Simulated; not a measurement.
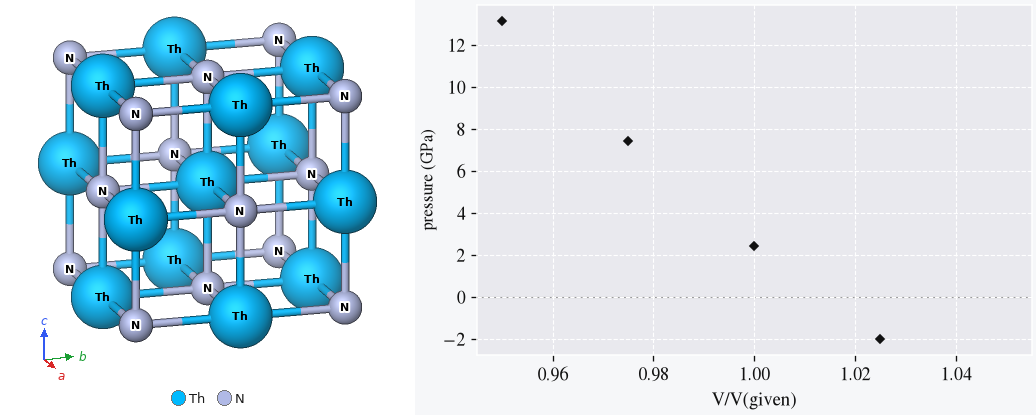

Plotted: pressure against V/V(given) for ThN, space group Fm-3m (No. 225). The conventional cell is drawn beside the plot.

Cell as given: a = 3.642 Å, b = 3.642 Å, c = 3.642 Å, α = 60.00°, β = 60.00°, γ = 60.00°; 2 atoms.

How it was computed, with an electronic-structure code: periodic Kohn-Sham DFT of a crystal at fixed atoms, scaled to the stated factor times the given cell; pressure positive in compression. Level: PBE, no spin-orbit coupling.

- method: frozen-core PAW
- relativity: scalar
- k mesh: 10×10×10
- occupations: Fermi–Dirac
- smearing width: 0.03 eV
- wave cutoff: 420 eV
- PAW set: soft_2

V(given) is 17.07 Å³/atom.

The point at V/V(given) 1.050 is left out of the plot. What does the calculation give there?

```csv
V/V(given),pressure (GPa)
1.050,-5.9
```

Note: no spin-orbit coupling on heavy atoms.

Cost: 5 timed runs behind this (inputs of 2 atoms) needed 6.1 to 17 s of wall time each (median 6.3 s), on one thread (processor not recorded). The program was a development build.
